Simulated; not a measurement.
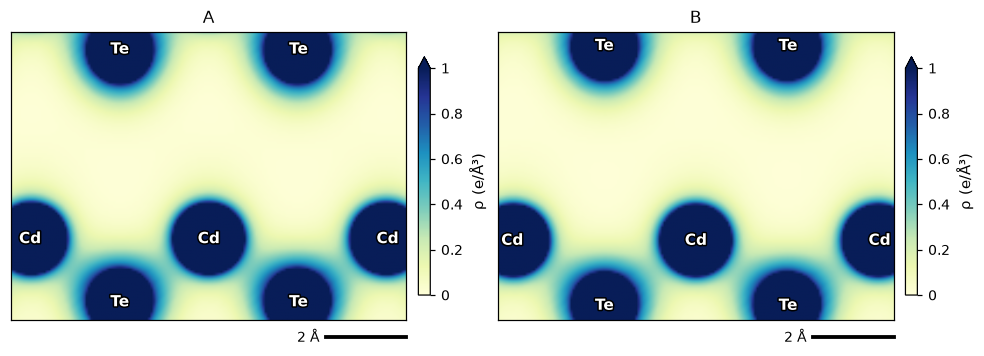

CdTe. The valence pseudo-density of two cells that differ in size, on the (101̄) plane of each (indices in the axes of the calculation cell), at one length scale and on one colour scale: B has 33.6 Å³ an atom and A 30.9.

The calculation used Kohn-Sham DFT of a periodic cell, HSE06, built-in PAW.

What does the compression do to the bonding and the properties?

Answer. From the larger cell to the smaller, the shortest Cd–Te contact goes from 2.79 to 2.72 Å, and the density at its midpoint from 0.36 to 0.4 e/Å³; the pressure goes from 2.5 to 7 GPa; the Kohn–Sham gap goes from 1.7 eV to 2.0 eV.

Two timed runs behind this (HSE06 single point; inputs of 2 atoms) took 13 s of wall time each, on 2 threads of AMD EPYC 7B13 (Zen 3). The hosts were shared, and the program was a development build.
